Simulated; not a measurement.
**Ga$_{2}$O$_{3}$: geometry relaxation (part 2 of 2)**

Ga$_{2}$O$_{3}$ (C2/m, 10 atoms in the cell); DFT, PBE, plane waves, PAW, Ueff = -5 eV on Ga p, no spin polarisation; cutoff 420 eV, 10×10×6 k-mesh, Gaussian smearing of 0.02 eV. The structure derives from an entry of the Crystallography Open Database. Some settings of this run were made unusual or wrong on purpose.

Geometry of the input (Å; fractional positions):
```
6.1070  -1.5186  0.0000
6.1070  1.5186  0.0000
-1.3860  0.0000  5.6300
Ga 0.0905  0.0905  0.7946
Ga 0.9095  0.9095  0.2054
Ga 0.6587  0.6587  0.3140
Ga 0.3413  0.3413  0.6860
O  0.1645  0.1645  0.1098
O  0.8355  0.8355  0.8902
O  0.1733  0.1733  0.5632
O  0.8267  0.8267  0.4368
O  0.4959  0.4959  0.2566
O  0.5041  0.5041  0.7434
```

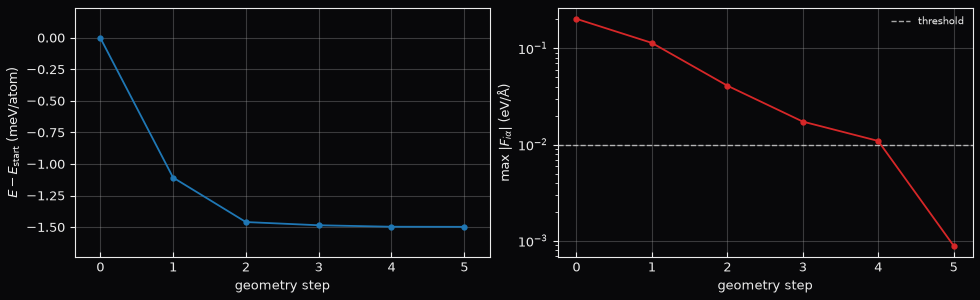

**Figure 1.** Progress of the relaxation, step by step (the first geometry is step 0 here and step 1 in the log).

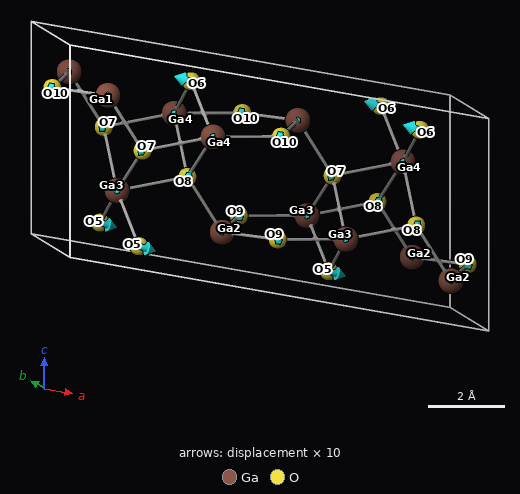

**Figure 2.** The starting structure with the displacements as teal arrows, magnified 10 times (ball-and-stick view of the cell 2 times as large as that of the calculation, set on its symmetry axes, seen slightly off an axis). The largest moves, 0.056 Å, are those of O5 and O6. Largest moves by element: O 0.056 Å, Ga 0.011 Å. The lattice vectors keep their values. Among the contacts that change: Ga1–O10 1.832 → 1.842 Å, Ga3–O5 1.937 → 1.947 Å, Ga3–O8 2.005 → 2.012 Å, Ga3–O7 2.074 → 2.069 Å. The space group stays C2/m (No. 12). After 5 geometry steps the energy has fallen by 1.5 meV per atom. Largest force component: 0.2 eV/Å at the start, 0.00089 eV/Å at the end. (Atoms are counted from 1 in the order of the input.)

```
SCF converged after 4 iterations
Free energy (F): -18550.332367 eV
Harris-Foulkes:  -18550.332367 eV  (|F-HF|=4.24e-9)
Internal energy: -18550.332367 eV  (E = F + TS)
E sigma→0 (E₀):  -18550.332367 eV
Fermi energy:    9.210483 eV
--- Per-component energies (eV) ---
  E_band       = -105.872188
  E_kinetic    = 1514.788718
  E_local      = -9037.721109  (includes V_loc(G=0)·N_el)
  E_nonlocal   = 2020.505229
  E_hartree    = 4057.686087
  E_xc         = -711.069385
  E_vxc        = -788.633463  (∫ρ·V_xc dr)
  E_hubbard    = -10.642541  (on-site DFT+U / exact-exchange correction)
  E_vhub       = -7.450712  (the Hubbard potential's part of the band-sum identity)
  E_paw        = -8941.779103  (= ΣΔE_a)
  E_vpaw       = -1922.747265  (= ΣTr[D̂ρ^β])
  E_aug_tail   = 0.014310  (compensation charges beyond the density's cutoff)
  E_ewald      = -7442.114573
  E_smearing   = -0.000000  (= −TS)
  E_closure    = -0.000000  (closes the sum)
  Σ components = -18550.332367   (vs F -18550.332367, Δ=0.00e0)
--- Forces (eV/Å), atoms counted from 1 ---
  atom   1  Ga    -0.00032756     0.00000000    -0.00007162
  atom   2  Ga     0.00032756    -0.00000000     0.00007162
  atom   3  Ga    -0.00015530     0.00000000     0.00088954
  atom   4  Ga     0.00015530    -0.00000000    -0.00088954
  atom   5  O     -0.00032887    -0.00000000     0.00018104
  atom   6  O      0.00032887     0.00000000    -0.00018104
  atom   7  O     -0.00005057     0.00000000    -0.00068631
  atom   8  O      0.00005057    -0.00000000     0.00068631
  atom   9  O      0.00079375     0.00000000     0.00011913
  atom  10  O     -0.00079375    -0.00000000    -0.00011913
  max |Σ_I F_I| component: 1.08e-19 eV/Å
--- Stress (GPa, compression-positive) ---
        6.563298       0.000000       0.319831
        0.000000       6.550452      -0.000000
        0.319829      -0.000000       6.629742
  P = ⅓ Tr σ = 6.5812 GPa (65.812 kbar)
--- Band table (eV; the first three rows and the last of 172) ---
  k-point 0: bands = ["-10.9433", "-10.0108", "-9.8915", "-9.6787", "-9.4393", "-9.4282", "-4.6958", "-4.6522", "-4.6466", "-4.6086", "-4.4604", "-4.4542", "-4.4471", "-4.4387", "-4.4022", "-4.2640", "-4.2552", "-4.2459", "-4.2274", "-4.2250", "-4.1807", "-4.1675", "-4.1084", "-4.0637", "-3.9384", "-3.9063", "1.0242", "2.0574", "3.1898", "3.6203", "4.2564", "5.1970", "5.2343", "5.5935", "5.9249", "5.9991", "6.1883", "6.3603", "6.9581", "7.2731", "7.2740", "7.4420", "7.6468", "7.9031", "10.4897", "13.6414", "14.1770", "14.4825", "15.1411", "16.0208", "16.8685", "17.2114", "18.4711", "19.3392"]
  k-point 1: bands = ["-11.0097", "-10.0945", "-9.9128", "-9.6686", "-9.5053", "-9.3457", "-4.6876", "-4.6532", "-4.6475", "-4.6070", "-4.5263", "-4.4591", "-4.4452", "-4.4273", "-4.3874", "-4.2726", "-4.2665", "-4.2570", "-4.2405", "-4.2098", "-4.1742", "-4.1663", "-4.1074", "-4.0486", "-4.0065", "-3.7848", "1.1491", "2.1762", "3.0389", "3.6588", "4.3218", "5.1665", "5.3815", "5.6251", "5.8487", "5.9288", "6.1066", "6.3343", "6.8096", "7.2738", "7.2778", "7.3508", "7.5727", "7.6855", "10.8346", "13.7563", "14.2468", "14.5322", "14.9238", "16.1738", "16.6088", "17.3661", "18.6952", "19.5137"]
  k-point 2: bands = ["-11.0144", "-10.3126", "-9.9271", "-9.6482", "-9.5284", "-9.2939", "-4.6667", "-4.6545", "-4.6496", "-4.5994", "-4.5945", "-4.5157", "-4.4238", "-4.3984", "-4.3873", "-4.2924", "-4.2850", "-4.2766", "-4.2476", "-4.2115", "-4.1641", "-4.1529", "-4.1059", "-4.0571", "-4.0083", "-3.6592", "1.5091", "2.4108", "2.6945", "3.6538", "4.5764", "5.2258", "5.3448", "5.6105", "5.7847", "5.8923", "5.9774", "6.3149", "6.5255", "6.7718", "7.2835", "7.2922", "7.4350", "7.6431", "11.6713", "13.4900", "14.4665", "14.6222", "15.0501", "15.7132", "16.9130", "17.4084", "19.0296", "19.4432"]
  k-point 171: bands = ["-10.8319", "-10.3923", "-10.1752", "-9.9002", "-9.4389", "-9.1921", "-4.6734", "-4.6612", "-4.6574", "-4.6417", "-4.6035", "-4.5939", "-4.4512", "-4.4076", "-4.4026", "-4.3744", "-4.3091", "-4.3033", "-4.2401", "-4.2325", "-4.1655", "-4.1612", "-4.1034", "-4.0898", "-3.6687", "-3.4552", "2.2986", "2.5543", "2.7539", "3.3859", "4.1260", "4.6692", "4.8217", "5.1454", "5.4402", "5.6374", "6.0665", "6.6371", "7.0613", "7.2190", "7.2634", "7.3704", "7.3790", "7.9071", "12.9974", "13.0740", "13.9506", "14.2349", "14.7399", "14.9860", "17.0722", "17.7062", "19.1232", "19.3723"]
Occupation matrices written to [file]
--- Relaxed structure (6 steps of the walk, 6 accepted, 0 SCFs on fresh bases) ---
  F+E_penalty+E_count = -18550.33236668 eV   max|allowed force component| = 8.895e-4 eV/Å
  atoms:
    - { symbol: Ga, position: [0.09121828058740807, 0.09121828058740807, 0.795687173389998] }
    - { symbol: Ga, position: [0.9087817194125917, 0.9087817194125917, 0.20431282661000197] }
    - { symbol: Ga, position: [0.6593480238247713, 0.6593480238247713, 0.3130400265144673] }
    - { symbol: Ga, position: [0.3406519761752289, 0.3406519761752289, 0.6869599734855327] }
    - { symbol: O, position: [0.16895421215491202, 0.16895421215491202, 0.1086956370345101] }
    - { symbol: O, position: [0.8310457878450881, 0.8310457878450881, 0.89130436296549] }
    - { symbol: O, position: [0.17224010750776725, 0.17224010750776725, 0.560346825823565] }
    - { symbol: O, position: [0.8277598924922327, 0.8277598924922327, 0.439653174176435] }
    - { symbol: O, position: [0.4966502383314095, 0.4966502383314095, 0.25422028578486905] }
    - { symbol: O, position: [0.5033497616685905, 0.5033497616685905, 0.7457797142151308] }
```

## Trajectory as extended XYZ (Å, eV, eV/Å), 6 frames, from step=1 to step=6
```
10
Lattice="6.1070 -1.5186 0.0000 6.1070 1.5186 0.0000 -1.3860 0.0000 5.6300" Properties=species:S:1:pos:R:3:forces:R:3 step=1 energy=-18550.31739
Ga    0.0041    0.0000    4.4736    0.0871   0.0000   0.0904
Ga   10.8240    0.0000    1.1564   -0.0871   0.0000  -0.0904
Ga    7.6096    0.0000    1.7679   -0.0257   0.0000   0.0452
Ga    3.2184    0.0000    3.8621    0.0257   0.0000  -0.0452
O     1.8570    0.0000    0.6182    0.2028   0.0000  -0.0800
O     8.9710    0.0000    5.0118   -0.2028   0.0000   0.0800
O     1.3361    0.0000    3.1708   -0.0068   0.0000  -0.0582
O     9.4919    0.0000    2.4592    0.0068   0.0000   0.0582
O     5.7013    0.0000    1.4447    0.1716   0.0000   0.0699
O     5.1267    0.0000    4.1853   -0.1716   0.0000  -0.0699
10
Lattice="6.1070 -1.5186 0.0000 6.1070 1.5186 0.0000 -1.3860 0.0000 5.6300" Properties=species:S:1:pos:R:3:forces:R:3 step=2 energy=-18550.32846
Ga    0.0034    0.0000    4.4740    0.0677   0.0000   0.0507
Ga   10.8246    0.0000    1.1560   -0.0677   0.0000  -0.0507
Ga    7.6201    0.0000    1.7614   -0.0398   0.0000   0.0394
Ga    3.2080    0.0000    3.8686    0.0398   0.0000  -0.0394
O     1.8867    0.0000    0.6116    0.0938   0.0000  -0.0343
O     8.9413    0.0000    5.0184   -0.0938   0.0000   0.0343
O     1.3305    0.0000    3.1635    0.0123   0.0000  -0.0542
O     9.4975    0.0000    2.4666   -0.0123   0.0000   0.0542
O     5.7104    0.0000    1.4387    0.1140   0.0000   0.0366
O     5.1176    0.0000    4.1913   -0.1140   0.0000  -0.0366
10
Lattice="6.1070 -1.5186 0.0000 6.1070 1.5186 0.0000 -1.3860 0.0000 5.6300" Properties=species:S:1:pos:R:3:forces:R:3 step=3 energy=-18550.33199
Ga    0.0081    0.0000    4.4753    0.0199   0.0000   0.0135
Ga   10.8199    0.0000    1.1547   -0.0199   0.0000  -0.0135
Ga    7.6251    0.0000    1.7580   -0.0339   0.0000   0.0145
Ga    3.2029    0.0000    3.8720    0.0339   0.0000  -0.0145
O     1.9129    0.0000    0.6084   -0.0048   0.0000  -0.0237
O     8.9151    0.0000    5.0217    0.0048   0.0000   0.0237
O     1.3294    0.0000    3.1544   -0.0410   0.0000   0.0045
O     9.4986    0.0000    2.4756    0.0410   0.0000  -0.0045
O     5.7169    0.0000    1.4333    0.0047   0.0000  -0.0003
O     5.1111    0.0000    4.1967   -0.0047   0.0000   0.0003
10
Lattice="6.1070 -1.5186 0.0000 6.1070 1.5186 0.0000 -1.3860 0.0000 5.6300" Properties=species:S:1:pos:R:3:forces:R:3 step=4 energy=-18550.33224
Ga    0.0089    0.0000    4.4777   -0.0033   0.0000   0.0017
Ga   10.8191    0.0000    1.1524    0.0033   0.0000  -0.0017
Ga    7.6229    0.0000    1.7598   -0.0153   0.0000   0.0096
Ga    3.2051    0.0000    3.8702    0.0153   0.0000  -0.0096
O     1.9130    0.0000    0.6093    0.0009   0.0000   0.0112
O     8.9150    0.0000    5.0207   -0.0009   0.0000  -0.0112
O     1.3267    0.0000    3.1553    0.0139   0.0000  -0.0174
O     9.5014    0.0000    2.4747   -0.0139   0.0000   0.0174
O     5.7163    0.0000    1.4319   -0.0007   0.0000   0.0007
O     5.1117    0.0000    4.1981    0.0007   0.0000  -0.0007
10
Lattice="6.1070 -1.5186 0.0000 6.1070 1.5186 0.0000 -1.3860 0.0000 5.6300" Properties=species:S:1:pos:R:3:forces:R:3 step=5 energy=-18550.33236
Ga    0.0109    0.0000    4.4797    0.0109   0.0000   0.0056
Ga   10.8171    0.0000    1.1503   -0.0109   0.0000  -0.0056
Ga    7.6192    0.0000    1.7626    0.0069   0.0000  -0.0004
Ga    3.2088    0.0000    3.8674   -0.0069   0.0000   0.0004
O     1.9132    0.0000    0.6121   -0.0046   0.0000  -0.0043
O     8.9149    0.0000    5.0179    0.0046   0.0000   0.0043
O     1.3270    0.0000    3.1548   -0.0026   0.0000   0.0006
O     9.5010    0.0000    2.4752    0.0026   0.0000  -0.0006
O     5.7138    0.0000    1.4312    0.0022   0.0000   0.0010
O     5.1142    0.0000    4.1988   -0.0022   0.0000  -0.0010
10
Lattice="6.1070 -1.5186 0.0000 6.1070 1.5186 0.0000 -1.3860 0.0000 5.6300" Properties=species:S:1:pos:R:3:forces:R:3 step=6 energy=-18550.33237
Ga    0.0113    0.0000    4.4797   -0.0003   0.0000  -0.0001
Ga   10.8167    0.0000    1.1503    0.0003   0.0000   0.0001
Ga    7.6194    0.0000    1.7624   -0.0002   0.0000   0.0009
Ga    3.2086    0.0000    3.8676    0.0002   0.0000  -0.0009
O     1.9130    0.0000    0.6120   -0.0003   0.0000   0.0002
O     8.9151    0.0000    5.0181    0.0003   0.0000  -0.0002
O     1.3271    0.0000    3.1548   -0.0001   0.0000  -0.0007
O     9.5009    0.0000    2.4753    0.0001   0.0000   0.0007
O     5.7137    0.0000    1.4313    0.0008   0.0000   0.0001
O     5.1143    0.0000    4.1987   -0.0008   0.0000  -0.0001
```

## What the run reported

```tsv
quantity	value
outcome	converged
space group (tolerance 0.01 Å)	C2/m (12)
electrons treated	88
free energy	−18550.3324 eV
Fermi energy	9.210 eV
gap on the k-point mesh	2.56 eV
pressure	6.58 GPa
final volume	104.42 Å³
largest force (length of the vector) at the end	0.001 eV/Å
final cell	a = 6.293 Å, b = 6.293 Å, c = 5.798 Å, α = 103.41°, β = 103.41°, γ = 27.93°
wall time	3.4 min (CPU time 6.6 min)
peak memory	1.5 GiB
```

This input holds a deliberate fault: an enormous or negative U (`hamiltonian.hubbard`). Such a U lies far outside the physical range. The program still converged; that alone doesn't make its numbers results for the intended system. Warnings of the run: the SCF threshold is looser than advised for the printed stress.

Hardware: 2 threads of Intel Xeon Platinum 8488C (Sapphire Rapids). The host was shared with other jobs. The program was a development build.
